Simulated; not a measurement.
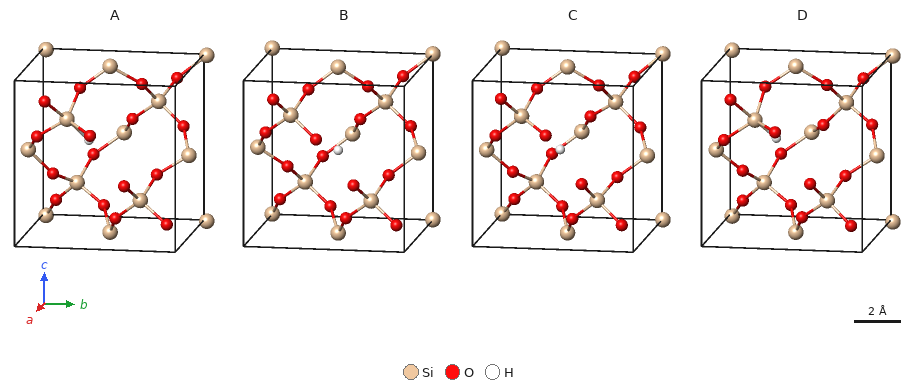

4 geometries from one relaxation of a defect cell of composition Si$_{8}$HO$_{16}$ (cell charge −1), in shuffled order. A ball-and-stick model of the cell of the calculation (origin shifted), seen slightly off an axis.

Case: H interstitial, charge -1, atoms relaxed.

Level of theory: DFT PBE, scalar-relativistic, plane waves, PAW. Set-up: plane-wave cutoff 420 eV; k-point mesh 2 × 2 × 2; occupations gaussian; smearing width 0.02 eV; mesh shifted by (0.5, 0.5, 0.5); no spin polarisation; atoms relaxed in a fixed cell; force threshold 0.02 eV/Å; at most 60 steps.

Q: Order the frames from highest to lowest energy.

A: B, C, A, D. They are steps 0, 14, 18, 27, at +2.037 eV per cell of the calculation, +1.585 eV per cell of the calculation, +0.556 eV per cell of the calculation relative to the last. The largest move is that of the H atom, 1.23 Å along [1 −1 1]. By element the largest moves are H 1.23 Å, O 0.62 Å, Si 0.43 Å. The cell doesn't change. Some distances before and after: H–Si 3.182 → 1.532 Å, O–Si 1.626 → 1.766 Å, O–Si 1.626 → 1.706 Å, O–Si 1.626 → 1.576 Å. New near contacts form, among them: H–Si (3.18 → 1.53 Å). Among the angles between lasting bonds that change: Si–O–Si 146.8° → 167.3°, O–Si–O 108.7° → 88.4°, O–Si–O 111.0° → 90.7°. Over 26 accepted moves (27 points after the start) the energy falls by 2.037 eV per cell of the calculation. Largest force component: 1.2 eV/Å at the start, 0.02 eV/Å at the end. 1 step only repeated the SCF at the same geometry. The forces were under the threshold at step 6 (counted from 0), but the run went on from there. Cost: 2.1 min on 4 threads of AMD EPYC 7B13 (Zen 3), on a shared host, peak memory 0.95 GiB.

Limits of the set-up: the periodic images lie only 7.1 Å apart, so the values are limited by the cell's size; the cell is charged, on a uniform background, and energies carry no finite-size correction.
